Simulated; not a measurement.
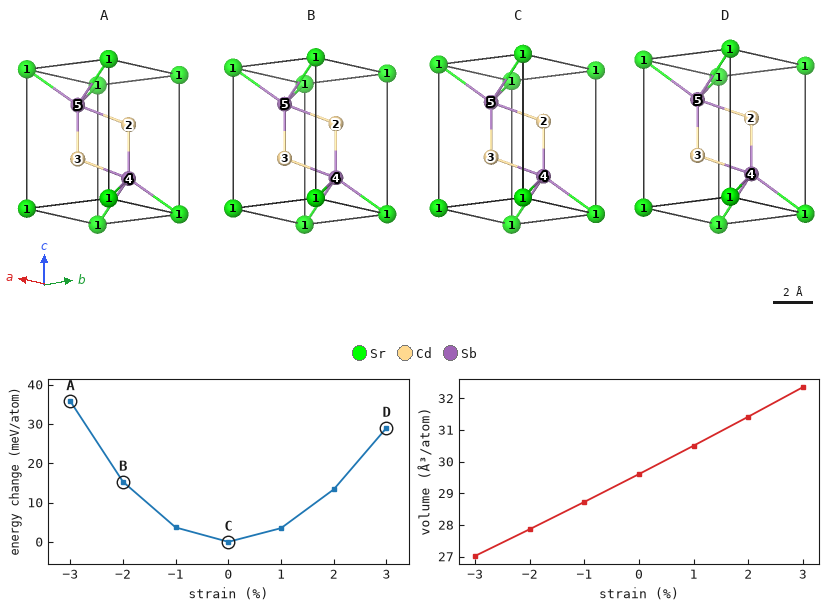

Members of a series of calculations on crystalline SrCd2Sb2 (set up in P-3m1), marked on the first curve. A ball-and-stick model of the cell of the calculation, seen from a free direction.

Method: DFT PBEsol, scalar-relativistic, plane waves, PAW. (plane-wave cutoff 420 eV; k-point mesh 12 × 12 × 6; occupations gaussian; smearing width 0.1 eV; no spin polarisation)

> Describe the series.

Equal strain along all axes, cell held, atoms relaxed. A (strain −3.0 %): energy change 35.8 meV/atom, volume 27.02 Å³ per atom. B (strain −2.0 %): energy change 15.3 meV/atom, volume 27.86 Å³ per atom. C (strain 0.0 %): energy change 0.0 meV/atom, volume 29.61 Å³ per atom. D (strain 3.0 %): energy change 29.0 meV/atom, volume 32.35 Å³ per atom. The rest compares A with D. The volume changes by +19.7 %, with a = b 4.560 → 4.842 Å (+6.2 %), c 7.503 → 7.967 Å (+6.2 %). Some distances before and after: Sb–Sr 3.204 → 3.458 Å, Cd–Sb 2.799 → 2.933 Å, Cd–Sb 2.900 → 3.007 Å.

Wall times with 5 atoms in the input, where recorded: PBEsol single point, 43 s; PBEsol relaxation (6 runs), 2.1 to 3.4 min each. They ran on one thread of Arm Neoverse V1. This isn't a like-for-like benchmark. The hosts were shared, and the program was a development build.
